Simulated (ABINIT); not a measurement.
**Run report: TiPd, geometry relaxation (part 3 of 3)**

Continued. System: TiPd (2 atoms in the cell). Method: Kohn-Sham DFT of a periodic cell, LDA, JTH PAW LDA v2.0, no spin polarisation (ABINIT 10.8.3); cutoff 598.65 eV, 9×9×7 k-mesh, fermi-dirac of 0.05 eV. The structure derives from a Materials Project entry.

Geometry of the input (Å; fractional positions):
```
2.8147  0.0000  0.0000
0.0000  2.8147  0.0000
0.0000  0.0000  3.8658
Pd 0.5000  0.5000  0.5000
Ti 0.0000  0.0000  0.0000
```

**What the program printed, continued**
```
 Cartesian components of stress tensor (hartree/bohr^3)
  sigma(1 1)=  2.84266282E-06  sigma(3 2)=  0.00000000E+00
  sigma(2 2)=  2.84266282E-06  sigma(3 1)=  0.00000000E+00
  sigma(3 3)= -3.73941447E-06  sigma(2 1)=  0.00000000E+00

--- !ResultsGS
iteration_state: {dtset: 1, itime: 5, icycle: 1, }
comment   : Summary of ground state results
lattice_vectors:
- [  5.2295438,   0.0000000,   0.0000000, ]
- [  0.0000000,   5.2295438,   0.0000000, ]
- [  0.0000000,   0.0000000,   7.1758122, ]
lattice_lengths: [   5.22954,    5.22954,    7.17581, ]
lattice_angles: [ 90.000,  90.000,  90.000, ] # degrees, (23, 13, 12)
lattice_volume:   1.9624503E+02
convergence: {deltae:  9.948E-13, res2:  3.778E-10, residm:  1.193E-08, diffor: null, }
etotal    :  -1.87848266E+02
entropy   :   0.00000000E+00
fermie    :   4.12892997E-01
cartesian_stress_tensor: # hartree/bohr^3
- [  2.84266282E-06,   0.00000000E+00,   0.00000000E+00, ]
- [  0.00000000E+00,   2.84266282E-06,   0.00000000E+00, ]
- [  0.00000000E+00,   0.00000000E+00,  -3.73941447E-06, ]
pressure_GPa:  -1.9084E-02
xred      :
- [  5.0000E-01,   5.0000E-01,   5.0000E-01, Pd]
- [  0.0000E+00,   0.0000E+00,   0.0000E+00, Ti]
cartesian_forces: # hartree/bohr
- [ -0.00000000E+00,  -0.00000000E+00,  -0.00000000E+00, ]
- [ -0.00000000E+00,  -0.00000000E+00,  -0.00000000E+00, ]
force_length_stats: {min:   0.00000000E+00, max:   0.00000000E+00, mean:   0.00000000E+00, }
...

 Integrated electronic density in atomic spheres:
 ------------------------------------------------
 Atom  Sphere_radius  Integrated_density
    1        2.51165         17.11267989
    2        2.30803         10.25064921

---OUTPUT-----------------------------------------------------------------------

 Cartesian coordinates (xcart) [bohr]
  2.61477187733325E+00  2.61477187733325E+00  3.58790609626104E+00
  0.00000000000000E+00  0.00000000000000E+00  0.00000000000000E+00
 Reduced coordinates (xred)
  5.00000000000000E-01  5.00000000000000E-01  5.00000000000000E-01
  0.00000000000000E+00  0.00000000000000E+00  0.00000000000000E+00
 Cartesian forces (fcart) [Ha/bohr]; max,rms= 0.00000E+00 0.00000E+00 (free atoms)
 -0.00000000000000E+00 -0.00000000000000E+00 -0.00000000000000E+00
 -0.00000000000000E+00 -0.00000000000000E+00 -0.00000000000000E+00
 Gradient of E wrt nuclear positions in reduced coordinates (gred)
  0.00000000000000E+00  0.00000000000000E+00  0.00000000000000E+00
  0.00000000000000E+00  0.00000000000000E+00  0.00000000000000E+00
 Scale of Primitive Cell (acell) [bohr]
  5.22954375466651E+00  5.22954375466651E+00  7.17581219252209E+00
 Real space primitive translations (rprimd) [bohr]
  5.22954375466651E+00  0.00000000000000E+00  0.00000000000000E+00
  0.00000000000000E+00  5.22954375466651E+00  0.00000000000000E+00
  0.00000000000000E+00  0.00000000000000E+00  7.17581219252209E+00
 Unitary Cell Volume (ucvol) [Bohr^3]=  1.96245029498104E+02
 Angles (23,13,12)= [degrees]
  9.00000000000000E+01  9.00000000000000E+01  9.00000000000000E+01
 Lengths [Bohr]
  5.22954375466651E+00  5.22954375466651E+00  7.17581219252209E+00
 Stress tensor in cartesian coordinates (strten) [Ha/bohr^3]
  2.84266281635331E-06  0.00000000000000E+00  0.00000000000000E+00
  0.00000000000000E+00  2.84266281638107E-06  0.00000000000000E+00
  0.00000000000000E+00  0.00000000000000E+00 -3.73941447208426E-06
 Total energy (etotal) [Ha]= -1.87848265603667E+02

 Difference of energy with previous step (new-old):
           Absolute (Ha)=-2.24447E-07
           Relative     =-1.19483E-09

--- Iteration: ( 6/60) Internal Cycle: (1/1)
--------------------------------------------------------------------------------

---SELF-CONSISTENT-FIELD CONVERGENCE--------------------------------------------

--- !BeginCycle
iteration_state: {dtset: 1, itime: 6, icycle: 1, }
solver: {iscf: 17, nstep: 100, nline: 4, wfoptalg: 10, }
tolerances: {tolvrs: 1.00E-09, }
...

     iter   Etot(hartree)      deltaE(h)  residm     nres2
 ETOT  1  -187.84827500537    -1.878E+02 1.591E-01 6.483E-03
 ETOT  2  -187.84827092443     4.081E-06 5.750E-04 2.090E-03
 ETOT  3  -187.84827715893    -6.235E-06 1.905E-05 5.493E-03
 ETOT  4  -187.84826559483     1.156E-05 8.802E-06 6.327E-05
 ETOT  5  -187.84826617006    -5.752E-07 4.078E-06 1.043E-05
 ETOT  6  -187.84826619492    -2.486E-08 5.288E-07 5.485E-06
 ETOT  7  -187.84826620331    -8.397E-09 3.022E-08 3.084E-06
 ETOT  8  -187.84826620165     1.667E-09 1.199E-08 1.026E-07
 ETOT  9  -187.84826620529    -3.646E-09 5.822E-09 1.794E-07
 ETOT 10  -187.84826620612    -8.275E-10 4.869E-09 2.343E-07
 ETOT 11  -187.84826620605     6.972E-11 1.810E-09 1.827E-07
 ETOT 12  -187.84826620592     1.304E-10 1.797E-09 5.014E-08
 ETOT 13  -187.84826620591     1.282E-11 1.159E-09 2.834E-08
 ETOT 14  -187.84826620588     2.717E-11 5.329E-10 6.368E-09
 ETOT 15  -187.84826620588    -2.046E-12 4.443E-10 3.108E-09
 ETOT 16  -187.84826620588    -3.411E-13 5.230E-10 2.588E-09
 ETOT 17  -187.84826620588     2.586E-12 2.511E-10 2.243E-10

 At SCF step   17       nres2   =  2.24E-10 < tolvrs=  1.00E-09 =>converged.

 Cartesian components of stress tensor (hartree/bohr^3)
  sigma(1 1)= -6.79416556E-08  sigma(3 2)=  0.00000000E+00
  sigma(2 2)= -6.79416556E-08  sigma(3 1)=  0.00000000E+00
  sigma(3 3)=  1.12112506E-07  sigma(2 1)=  0.00000000E+00

--- !ResultsGS
iteration_state: {dtset: 1, itime: 6, icycle: 1, }
comment   : Summary of ground state results
lattice_vectors:
- [  5.2267487,   0.0000000,   0.0000000, ]
- [  0.0000000,   5.2267487,   0.0000000, ]
- [  0.0000000,   0.0000000,   7.1821421, ]
lattice_lengths: [   5.22675,    5.22675,    7.18214, ]
lattice_angles: [ 90.000,  90.000,  90.000, ] # degrees, (23, 13, 12)
lattice_volume:   1.9620824E+02
convergence: {deltae:  2.586E-12, res2:  2.243E-10, residm:  2.511E-10, diffor: null, }
etotal    :  -1.87848266E+02
entropy   :   0.00000000E+00
fermie    :   4.12931099E-01
cartesian_stress_tensor: # hartree/bohr^3
- [ -6.79416556E-08,   0.00000000E+00,   0.00000000E+00, ]
- [  0.00000000E+00,  -6.79416556E-08,   0.00000000E+00, ]
- [  0.00000000E+00,   0.00000000E+00,   1.12112506E-07, ]
pressure_GPa:   2.3312E-04
xred      :
- [  5.0000E-01,   5.0000E-01,   5.0000E-01, Pd]
- [  0.0000E+00,   0.0000E+00,   0.0000E+00, Ti]
cartesian_forces: # hartree/bohr
- [ -0.00000000E+00,  -0.00000000E+00,  -0.00000000E+00, ]
- [ -0.00000000E+00,  -0.00000000E+00,  -0.00000000E+00, ]
force_length_stats: {min:   0.00000000E+00, max:   0.00000000E+00, mean:   0.00000000E+00, }
...

 Integrated electronic density in atomic spheres:
 ------------------------------------------------
 Atom  Sphere_radius  Integrated_density
    1        2.51165         17.11688853
    2        2.30803         10.25247047

---OUTPUT-----------------------------------------------------------------------

 Cartesian coordinates (xcart) [bohr]
  2.61337434820553E+00  2.61337434820553E+00  3.59107103729890E+00
  0.00000000000000E+00  0.00000000000000E+00  0.00000000000000E+00
 Reduced coordinates (xred)
  5.00000000000000E-01  5.00000000000000E-01  5.00000000000000E-01
  0.00000000000000E+00  0.00000000000000E+00  0.00000000000000E+00
 Cartesian forces (fcart) [Ha/bohr]; max,rms= 0.00000E+00 0.00000E+00 (free atoms)
 -0.00000000000000E+00 -0.00000000000000E+00 -0.00000000000000E+00
 -0.00000000000000E+00 -0.00000000000000E+00 -0.00000000000000E+00
 Gradient of E wrt nuclear positions in reduced coordinates (gred)
  0.00000000000000E+00  0.00000000000000E+00  0.00000000000000E+00
  0.00000000000000E+00  0.00000000000000E+00  0.00000000000000E+00
 Scale of Primitive Cell (acell) [bohr]
  5.22674869641106E+00  5.22674869641106E+00  7.18214207459780E+00
 Real space primitive translations (rprimd) [bohr]
  5.22674869641106E+00  0.00000000000000E+00  0.00000000000000E+00
  0.00000000000000E+00  5.22674869641106E+00  0.00000000000000E+00
  0.00000000000000E+00  0.00000000000000E+00  7.18214207459780E+00
 Unitary Cell Volume (ucvol) [Bohr^3]=  1.96208235022297E+02
 Angles (23,13,12)= [degrees]
  9.00000000000000E+01  9.00000000000000E+01  9.00000000000000E+01
 Lengths [Bohr]
  5.22674869641106E+00  5.22674869641106E+00  7.18214207459780E+00
 Stress tensor in cartesian coordinates (strten) [Ha/bohr^3]
 -6.79416555585122E-08  0.00000000000000E+00  0.00000000000000E+00
  0.00000000000000E+00 -6.79416555585122E-08  0.00000000000000E+00
  0.00000000000000E+00  0.00000000000000E+00  1.12112506230055E-07
 Total energy (etotal) [Ha]= -1.87848266205880E+02

 Difference of energy with previous step (new-old):
           Absolute (Ha)=-6.02214E-07
           Relative     =-3.20585E-09

 At Broyd/MD step   6, gradients are converged :
  max grad (force/stress) = 1.1211E-05 < tolmxf= 5.0000E-05 ha/bohr (free atoms)

================================================================================

 ----iterations are completed or convergence reached----

 Mean square residual over all n,k,spin=   55.333E-14; max=  25.113E-11
 reduced coordinates (array xred) for    2 atoms
       0.500000000000      0.500000000000      0.500000000000
       0.000000000000      0.000000000000      0.000000000000
 rms dE/dt=  0.0000E+00; max dE/dt=  0.0000E+00; dE/dt below (all hartree)
    1       0.000000000000      0.000000000000      0.000000000000
    2       0.000000000000      0.000000000000      0.000000000000

 cartesian coordinates (angstrom) at end:
    1      1.38293814769065     1.38293814769065     1.90031295438318
    2      0.00000000000000     0.00000000000000     0.00000000000000

 cartesian forces (hartree/bohr) at end:
    1     -0.00000000000000    -0.00000000000000    -0.00000000000000
    2     -0.00000000000000    -0.00000000000000    -0.00000000000000
 frms,max,avg= 0.0000000E+00 0.0000000E+00   0.000E+00  0.000E+00  0.000E+00 h/b

 cartesian forces (eV/Angstrom) at end:
    1     -0.00000000000000    -0.00000000000000    -0.00000000000000
    2     -0.00000000000000    -0.00000000000000    -0.00000000000000
 frms,max,avg= 0.0000000E+00 0.0000000E+00   0.000E+00  0.000E+00  0.000E+00 e/A
 length scales=  5.226748696411  5.226748696411  7.182142074598 bohr
              =  2.765876295381  2.765876295381  3.800625908766 angstroms
 Fermi (or HOMO) energy (eV) =  11.23643   Average Vxc (eV)= -12.44070
 Eigenvalues (   eV  ) for nkpt=  60  k points:
 kpt#   1, nband= 19, wtk=  0.00176, kpt=  0.0000  0.0000  0.0000 (reduced coord)
 -73.85190  -45.09693  -39.70624  -39.50332  -39.50332  -21.72609  -21.33024  -21.33024
   3.65842    5.54545    5.70167    8.17151    8.17151    9.34714   10.71695   11.92078
  14.16119   14.16119   14.43583
 prteigrs : prtvol=0 or 1, do not print more k-points.

--- !EnergyTerms
iteration_state     : {dtset: 1, itime: 6, icycle: 1, }
comment             : Components of total free energy in Hartree
kinetic             :  2.07081709019230E+01
hartree             :  2.60414716763503E+01
xc                  : -7.57578394780882E+00
Ewald energy        : -1.43738632388473E+02
psp_core            :  1.06515233919462E+01
local_psp           : -8.40407289392377E+01
PAW spherical_terms : -9.89365440050824E+00
internal            : -1.87847633705809E+02
'-kT*entropy'       : -6.20128834189393E-04
total_energy        : -1.87848253834643E+02
total_energy_eV     : -5.11161139072755E+03
...

--- !EnergyTermsDC
iteration_state     : {dtset: 1, itime: 6, icycle: 1, }
comment             : '"Double-counting" decomposition of free energy'
band_energy         : -1.81969191385510E+01
Ewald energy        : -1.43738632388473E+02
psp_core            :  1.06515233919462E+01
xc_dc               : -2.49507161023465E+01
PAW spherical_terms : -1.16129018396216E+01
internal            : -1.87847646077046E+02
'-kT*entropy'       : -6.20128834189393E-04
total_energy_dc     : -1.87848266205880E+02
total_energy_dc_eV  : -5.11161172736607E+03
...

--- !EnergyTermsWithPAWCore
iteration_state     : {dtset: 1, itime: 6, icycle: 1, }
comment             : 'Components of total free energy, including PAW core contributions'
Total energy        : -5.89336141594058E+03
Total energy DC     : -5.89336142831181E+03
Total energy (eV)   : -1.60366533776320E+05
Total energy DC (eV): -1.60366534112959E+05
...

 Cartesian components of stress tensor (hartree/bohr^3)
  sigma(1 1)= -6.79416556E-08  sigma(3 2)=  0.00000000E+00
  sigma(2 2)= -6.79416556E-08  sigma(3 1)=  0.00000000E+00
  sigma(3 3)=  1.12112506E-07  sigma(2 1)=  0.00000000E+00

-Cartesian components of stress tensor (GPa)         [Pressure=  2.3312E-04 GPa]
- sigma(1 1)= -1.99891252E-03  sigma(3 2)=  0.00000000E+00
- sigma(2 2)= -1.99891252E-03  sigma(3 1)=  0.00000000E+00
- sigma(3 3)=  3.29846381E-03  sigma(2 1)=  0.00000000E+00

== END DATASET(S) ==============================================================
================================================================================

 -outvars: echo values of variables after computation  --------
            acell      5.2267486964E+00  5.2267486964E+00  7.1821420746E+00 Bohr
           etotal     -1.8784826621E+02
            fcart     -0.0000000000E+00 -0.0000000000E+00 -0.0000000000E+00
                      -0.0000000000E+00 -0.0000000000E+00 -0.0000000000E+00
           strten     -6.7941655559E-08 -6.7941655559E-08  1.1211250623E-07
                       0.0000000000E+00  0.0000000000E+00  0.0000000000E+00
           xangst      1.3829381477E+00  1.3829381477E+00  1.9003129544E+00
                       0.0000000000E+00  0.0000000000E+00  0.0000000000E+00
             xred      5.0000000000E-01  5.0000000000E-01  5.0000000000E-01
                       0.0000000000E+00  0.0000000000E+00  0.0000000000E+00
 Calculation completed.
```

**Trajectory as extended XYZ (Å, eV, eV/Å), 6 frames, from step=0 to step=5**
```
2
Lattice="2.8147 0.0000 0.0000 0.0000 2.8147 0.0000 0.0000 0.0000 3.8658" Properties=species:S:1:pos:R:3:forces:R:3 step=0 energy=-5111.56734
Pd    1.4074    1.4074    1.9329    0.0000   0.0000   0.0000
Ti    0.0000    0.0000    0.0000    0.0000   0.0000   0.0000
2
Lattice="2.7905 0.0000 0.0000 0.0000 2.7905 0.0000 0.0000 0.0000 3.8289" Properties=species:S:1:pos:R:3:forces:R:3 step=1 energy=-5111.60114
Pd    1.3953    1.3953    1.9145    0.0000   0.0000   0.0000
Ti    0.0000    0.0000    0.0000    0.0000   0.0000   0.0000
2
Lattice="2.7660 0.0000 0.0000 0.0000 2.7660 0.0000 0.0000 0.0000 3.7934" Properties=species:S:1:pos:R:3:forces:R:3 step=2 energy=-5111.61163
Pd    1.3830    1.3830    1.8967    0.0000   0.0000   0.0000
Ti    0.0000    0.0000    0.0000    0.0000   0.0000   0.0000
2
Lattice="2.7676 0.0000 0.0000 0.0000 2.7676 0.0000 0.0000 0.0000 3.7967" Properties=species:S:1:pos:R:3:forces:R:3 step=3 energy=-5111.61171
Pd    1.3838    1.3838    1.8984    0.0000   0.0000   0.0000
Ti    0.0000    0.0000    0.0000    0.0000   0.0000   0.0000
2
Lattice="2.7674 0.0000 0.0000 0.0000 2.7674 0.0000 0.0000 0.0000 3.7973" Properties=species:S:1:pos:R:3:forces:R:3 step=4 energy=-5111.61171
Pd    1.3837    1.3837    1.8986    0.0000   0.0000   0.0000
Ti    0.0000    0.0000    0.0000    0.0000   0.0000   0.0000
2
Lattice="2.7659 0.0000 0.0000 0.0000 2.7659 0.0000 0.0000 0.0000 3.8006" Properties=species:S:1:pos:R:3:forces:R:3 step=5 energy=-5111.61173
Pd    1.3829    1.3829    1.9003    0.0000   0.0000   0.0000
Ti    0.0000    0.0000    0.0000    0.0000   0.0000   0.0000
```

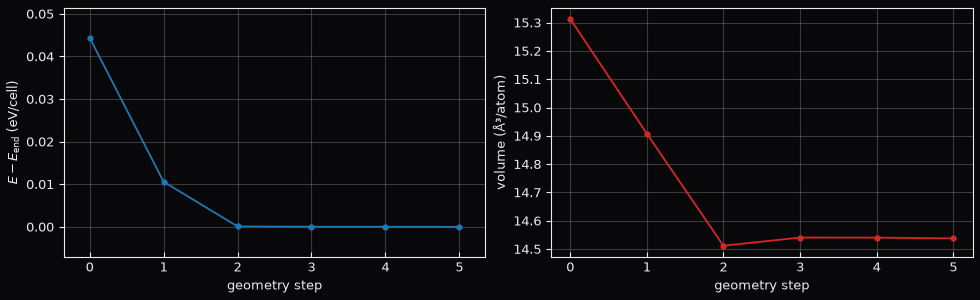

Progress of the relaxation, step by step (steps are counted from 0).

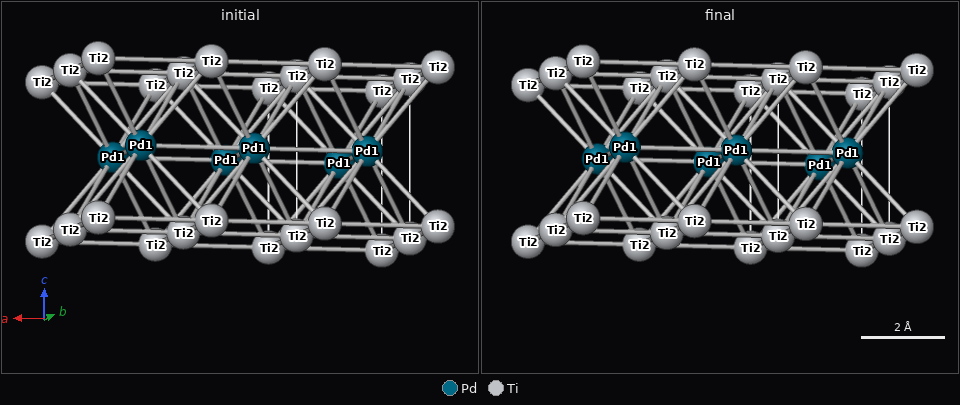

Before (left) and after (right) the relaxation, at one scale (ball-and-stick view of the cell of the calculation, repeated 3 × 2 × 1, seen at an oblique angle). No atom moves by more than 0.005 Å relative to the cell. The volume changes by −5.1 %, with a = b 2.815 → 2.766 Å (−1.7 %), c 3.866 → 3.801 Å (−1.7 %). Distances before and after: Pd1–Pd1 2.815 → 2.766 Å, Ti2–Ti2 2.815 → 2.766 Å, Pd1–Ti2 2.774 → 2.727 Å. The space group stays P4/mmm (No. 123). Over 5 geometry steps the energy falls by 44.4 meV per cell of the calculation. All forces vanish by symmetry, so only the cell relaxes. (Atoms are counted from 1 in the order of the input.)

Command: `abinit run.abi > log 2>&1`.
